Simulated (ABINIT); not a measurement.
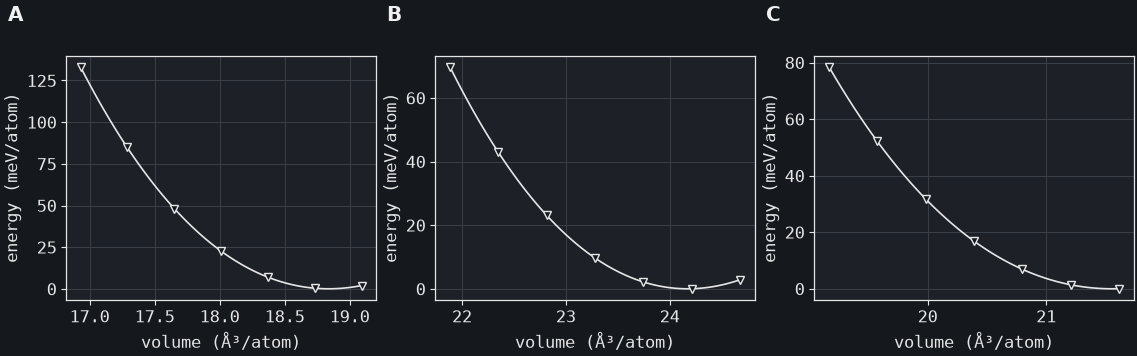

Each panel shows the energy against volume for one of these solids: ScAs, Fm-3m (No. 225); Ta, Im-3m (No. 229); Zr, P6_3/mmc (No. 194).

Calculation (ABINIT 10.8.3): plane-wave DFT, no spin polarisation; energies at scaled volumes of the given cell, shape and fractions fixed, counted from the fit's minimum, third-order Birch-Murnaghan fit. Level: BLYP.

> Match the panels to the solids.

A is Ta (energy from 0 meV/atom to 133 meV/atom, V0 18.84 Å³/atom, B0 186 GPa); B is Zr (energy from 0.02 meV/atom to 69.76 meV/atom, V0 24.17 Å³/atom, B0 89.1 GPa); C is ScAs (energy from 0.04 meV/atom to 78.45 meV/atom, V0 21.56 Å³/atom, B0 78.3 GPa).

For ScAs, limits of the calculation: the fit and the printed pressures may not fully agree, or the minimum may lie near the end of the range; pressures at fixed basis lie under the slope of the energies.

For Ta, limits of the calculation: pressures at fixed basis lie under the slope of the energies.

For Zr, limits of the calculation: pressures at fixed basis lie under the slope of the energies; the atomic fractions, and in a volume scan the shape, are frozen while scaling, which makes layered, chain and framework solids too stiff.

Timing: 3 timed runs behind this (BLYP equation of state) took 48 s to 2.1 min of wall time each, on one thread of Arm Neoverse V1 or Arm Neoverse V2. Launch command: `abinit run.abi > log 2>&1`. The hosts were shared, so the times are rough.
